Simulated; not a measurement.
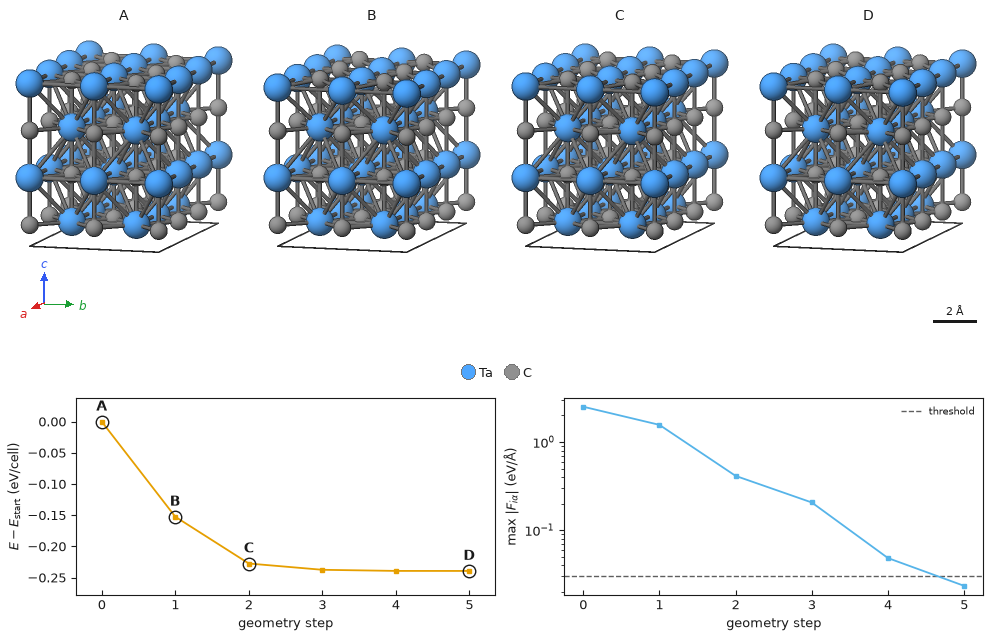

Frames of a constrained relaxation of a slab of composition TaC (cut from the Fm-3m phase), marked on the history of the run. The picture is a ball-and-stick view of the 3 × 2 repeat of the cell, outlined in the plane, without the vacuum, seen slightly off an axis.

Case: clean slab, lower half held. The slab is the (1 0 0) face of TaC. 4 atoms are held fixed.

These are results of DFT PBEsol, scalar-relativistic, plane waves, PAW, not measurements. Settings: plane-wave cutoff 420 eV; k-point mesh 9 × 9 × 1; occupations gaussian; smearing width 0.1 eV; no spin polarisation; dipole correction; atoms relaxed in a fixed cell; force threshold 0.03 eV/Å; at most 70 steps.

Question: Describe the path.

Answer: The largest move is that of a Ta atom, 0.15 Å along the normal (−c). By element the largest moves are Ta 0.15 Å, C 0.03 Å. The cell doesn't change. Near-neighbour distances that change, for instance: C–Ta 2.220 → 2.054 Å, C–Ta 2.220 → 2.317 Å, C–Ta 2.220 → 2.153 Å, Ta–Ta 3.139 → 3.083 Å. Bond angles that change, for instance: Ta–C–Ta 180.0° → 170.8°, Ta–C–Ta 90.0° → 85.4°, Ta–C–Ta 180.0° → 175.6°. After 5 geometry steps the energy has fallen by 0.239 eV per cell of the calculation. The largest force component left free by the constraints goes from 2.5 to 0.023 eV/Å. Cost: 24 s on 2 threads of Intel(R) Xeon(R) 6975P-C (Granite Rapids), with other jobs on the host, peak memory 0.57 GiB. From step 0 to 1: a Ta atom moves most (0.20 Å), energy −0.152 eV per cell of the calculation. From step 1 to 2: a Ta atom moves most (0.05 Å), energy −75.0 meV per cell of the calculation. From step 2 to 5: a Ta atom moves most (0.03 Å), energy −11.9 meV per cell of the calculation.

| step | E − E(0), meV/atom | largest force component, eV/Å |
| --- | --- | --- |
| 0 | 0.00 | 2.5151 |
| 1 | -19.05 | 1.5655 |
| 2 | -28.42 | 0.4128 |
| 3 | -29.68 | 0.2061 |
| 4 | -29.90 | 0.0482 |
| 5 | -29.91 | 0.0233 |
